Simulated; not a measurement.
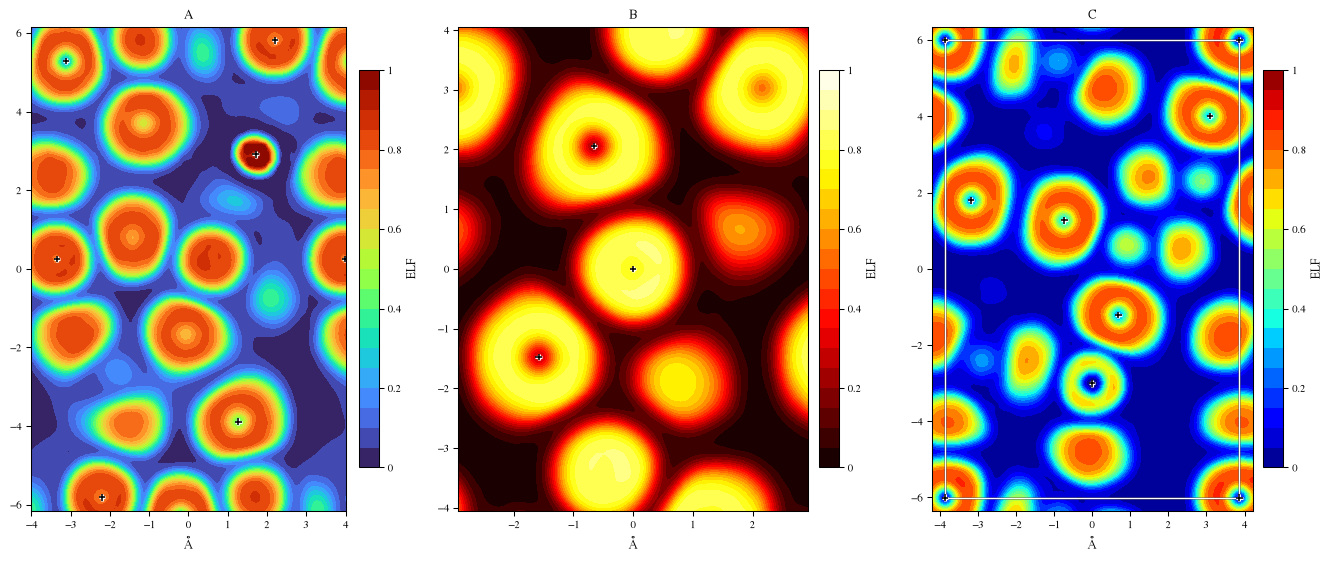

The ELF of 3 systems, each on a plane through atoms (crosses mark nuclei in the plane).

These are results of an electronic-structure code, DFT PBE, scalar-relativistic, plane waves, PAW, not measurements.

System 1: LiHf8O16 (cell with a defect), the (110) plane of the calculation cell. The program warned that a starting moment wasn't kept; spin-polarised, but the moments vanished.

```xyz
25
Lattice="-4.2678 0.0000 -5.2716 5.1609 5.2121 -0.0053 5.1609 -5.2121 -0.0053" Properties=species:S:1:pos:R:3 pbc="T T T"
Hf    1.7252   -2.8275   -1.5299
Hf    1.7380    2.4019   -1.5775
Hf    3.8178   -0.2635   -1.0249
Hf    9.1200   -0.1999   -1.0747
Hf    4.3869   -2.3659   -3.7481
Hf    4.3904    2.7905   -3.6926
Hf   -2.8504    0.2910   -4.2970
Hf    2.1390    0.2082   -4.1913
O     2.2616   -1.3861   -0.0442
O     7.5185   -1.3267   -0.1119
O     3.3540   -3.9244   -2.5421
O     3.2865    1.2423   -2.5466
O    -1.2827    1.4012   -5.2437
O     3.7488    1.3350   -5.1690
O     2.7519   -1.2749   -2.7335
O     2.7628    4.0070   -2.7253
O     0.9499   -3.5453   -3.4047
O     0.9650    1.7399   -3.4816
O     5.5912   -0.7859   -4.3958
O     0.3823   -0.8937   -4.4400
O     5.1446   -1.7107   -1.8395
O     5.1236    3.4691   -1.7980
O     5.6992    0.7806   -0.8760
O     0.5616    0.8917   -0.8404
Li    5.9047   -0.1720   -2.4952
```

System 2: HfO2, the (011) plane of the conventional cell. Space group P2₁/c; a cell that goes back to a database of computed crystals (as listed there, or changed since), not necessarily the ambient phase.

```
CELL_PARAMETERS angstrom
5.16092 0.00000 -0.00534
0.00000 5.21212 0.00000
-0.89310 0.00000 5.27690
ATOMIC_POSITIONS crystal
Hf 0.27573 0.45706 0.70837
Hf 0.72427 0.95706 0.79163
Hf 0.72427 0.54294 0.29163
Hf 0.27573 0.04294 0.20837
O 0.44918 0.74279 0.97665
O 0.55082 0.24279 0.52335
O 0.55082 0.25721 0.02335
O 0.44918 0.75721 0.47665
O 0.06712 0.32865 0.34842
O 0.93288 0.82865 0.15158
O 0.93288 0.67135 0.65158
O 0.06712 0.17135 0.84842
```

System 3: GdTi9O20 (cell charge −1, with a compensating background) (cell with a defect), the (011) plane of the calculation cell. Spin-polarised.

```yaml
crystal:
  lattice:
    - [-1.89960, -5.69880, 4.84887]
    - [-5.69880, 1.89960, -4.84887]
    - [5.69880, -1.89960, -4.84887]
  atoms:
    - { symbol: Gd, position: [0.40000, 0.80000, 0.60000] }
    - { symbol: Ti, position: [0.00590, 0.99530, 0.00112] }
    - { symbol: Ti, position: [0.19418, 0.39888, 0.80478] }
    - { symbol: Ti, position: [0.79410, 0.59522, 0.18940] }
    - { symbol: Ti, position: [0.60582, 0.21060, 0.40470] }
    - { symbol: Ti, position: [0.49775, 0.25675, 0.75403] }
    - { symbol: Ti, position: [0.09728, 0.44100, 0.14325] }
    - { symbol: Ti, position: [0.30225, 0.85628, 0.95900] }
    - { symbol: Ti, position: [0.90000, 0.05000, 0.35000] }
    - { symbol: Ti, position: [0.70272, 0.64597, 0.54372] }
    - { symbol: O, position: [0.48773, 0.06896, 0.53720] }
    - { symbol: O, position: [0.10083, 0.23724, 0.94113] }
    - { symbol: O, position: [0.31227, 0.64947, 0.78124] }
    - { symbol: O, position: [0.90000, 0.83840, 0.13840] }
    - { symbol: O, position: [0.69917, 0.44029, 0.33641] }
    - { symbol: O, position: [0.40000, 0.56615, 0.36615] }
    - { symbol: O, position: [0.01052, 0.78476, 0.79587] }
    - { symbol: O, position: [0.19770, 0.20628, 0.58957] }
    - { symbol: O, position: [0.78948, 0.38535, 0.97424] }
    - { symbol: O, position: [0.60230, 0.99187, 0.20858] }
    - { symbol: O, position: [0.49611, 0.45887, 0.95971] }
    - { symbol: O, position: [0.06824, 0.61876, 0.33104] }
    - { symbol: O, position: [0.30389, 0.06359, 0.16276] }
    - { symbol: O, position: [0.90000, 0.26160, 0.56160] }
    - { symbol: O, position: [0.73176, 0.86280, 0.75053] }
    - { symbol: O, position: [0.40000, 0.03385, 0.83385] }
    - { symbol: O, position: [0.98329, 0.19142, 0.19372] }
    - { symbol: O, position: [0.18889, 0.60413, 0.01465] }
    - { symbol: O, position: [0.81671, 0.81043, 0.40813] }
    - { symbol: O, position: [0.61111, 0.42576, 0.61524] }
```

Q: Which map belongs to which system?

A: Panel A is system 1, LiHf8O16: the plane holds Hf, O and Li. Panel B is system 2, HfO2: the plane holds Hf and O. Hf–O (2.17 Å): the ELF peaks at about 0.85 in the valence shell of O, 0.6 Å from its nucleus, and drops to about 0.15 between the two atoms: no shared electron pair shows on this line. Panel C is system 3, GdTi9O20: the plane holds Gd, Ti and O. Gd–O (2.14 Å): the ELF peaks at about 0.85 in the valence shell of O, 0.6 Å from its nucleus, and drops to about 0.20 between the two atoms: no localised pair shows between them.

Wall times: PBE cell relaxation (12 atoms), 28 s; PBE relaxation (2 runs, 25 to 30 atoms), 59 s to 2.7 min each. They ran on 8 threads of Arm Neoverse V2. Launch command: `dft run input.yaml --threads 8 --pin off --max-ram 16384MiB --backend cpu --events-out ev --progress --plain --runs-dir out`. Each time covers all that its run computed. The hosts were shared, so the times are rough. The program was a development build.
